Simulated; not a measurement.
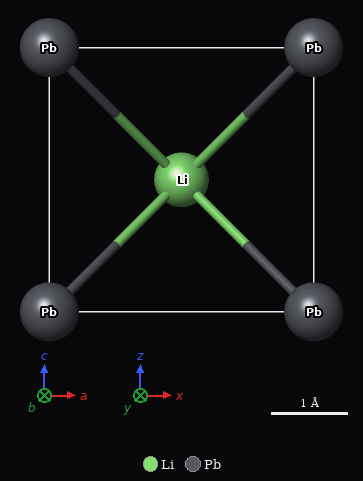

A scan of crystalline LiPb (Pm-3m): the ratio of the cell's length along z to its lengths across, counted as 1 for the reference, is changed at fixed volume (a tetragonal or Bain path), with the atoms kept at their fractional coordinates. x, y and z are the Cartesian axes of the input. The picture shows the reference cell. Style: ball-and-stick. Shown: the cell of the calculation, repeated 1 × 2 × 1 with one cell outlined, along the b axis.

Theory: DFT PBEsol, scalar-relativistic, plane waves, PAW. (plane-wave cutoff 420 eV; k-point mesh 16 × 16 × 16; occupations gaussian; smearing width 0.15 eV; no spin polarisation). Energies (free energies at the smearing named) are counted from the cell as listed in its source, which wasn't relaxed.

```xyz
2
Lattice="3.5220 0.0000 0.0000 0.0000 3.5220 0.0000 0.0000 0.0000 3.5220" Properties=species:S:1:pos:R:3 pbc="T T T"
Li    1.7610    1.7610    1.7610
Pb    0.0000    0.0000    0.0000
```

Give the energy at each point (the relative ratio: 0.707, 0.780, 0.850, 0.920, 1.000, 1.100, 1.200, 1.300, 1.414).

Answer.
```csv
axial ratio over its reference value,energy change (meV/atom)
0.707,247.8
0.780,104.0
0.850,36.0
0.920,4.9
1.000,0.0
1.100,4.9
1.200,16.5
1.300,25.0
1.414,39.9
```

The lowest computed point lies at the relative ratio 1.00 (0.0 meV/atom). At the ends of the scan the energy is 247.8 meV/atom (0.707) and 39.9 meV/atom (1.414). The distortion takes the space group from Pm-3m to P4/mmm. At the relative ratio 1.414 the cell of the drawing goes a 3.522 → 3.138 Å, b 3.522 → 3.138 Å, c 3.522 → 4.437 Å.

Time and hardware: 9 of the runs behind this (PBEsol single point; inputs of 2 atoms) took 6.7 to 18 s of wall time each (median 13 s), on one thread of Arm Neoverse V1. Launch command: `dft run input.yaml --threads 1 --pin off --max-ram 2560MiB --backend cpu --events-out ev --progress --plain --runs-dir out`. The hosts were shared, so the times are rough. The program was a development build.
